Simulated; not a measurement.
CuSi24C24 (cell with a defect), 49 atoms, a = 8.00 Å, b = 8.00 Å, c = 8.00 Å, α = 84.05°, β = 84.05°, γ = 84.05°.

The program warned that a starting moment wasn't kept; spin-polarised, but the moments vanished.

All numbers below come from DFT PBE, scalar-relativistic, plane waves, PAW.

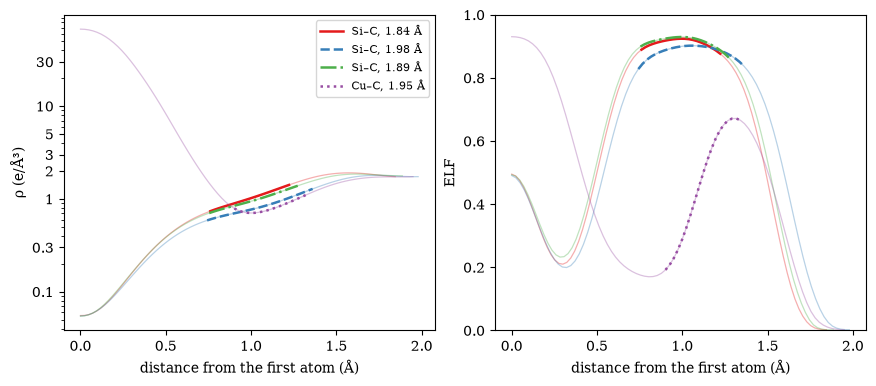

CuSi24C24 (cell with a defect). Valence pseudo-density and ELF along straight lines between neighbouring atoms. Thin, pale parts lie inside the atomic spheres.

In a PAW calculation such maps are meaningful between the atoms, not at the nuclei.

**What can be read from the curves?**

Si–C (1.84 Å): ρ is about 0.92 e/Å³ halfway; the ELF peaks at about 0.90 between the atoms.
Si–C (1.98 Å): ρ at the midpoint is about 0.76 e/Å³; the ELF peaks at about 0.90 between the atoms.
Si–C (1.89 Å): ρ at the midpoint is about 0.88 e/Å³; the ELF peaks at about 0.95 between the atoms.
Cu–C (1.95 Å): ρ is about 0.71 e/Å³ halfway; the ELF peaks at about 0.65 in the valence shell of C, 0.6 Å from its nucleus, and is about 0.25 at the midpoint.

A run of the PBE relaxation behind this (49 atoms in its input) took 2.7 min of wall time on 4 threads of Arm Neoverse V1, with a peak memory of 1.7 GiB. The command was `dft run input.yaml --threads 4 --pin off --max-ram 6144MiB --backend cpu --events-out ev --progress --plain --runs-dir out`. The host was shared, and the program was a development build.
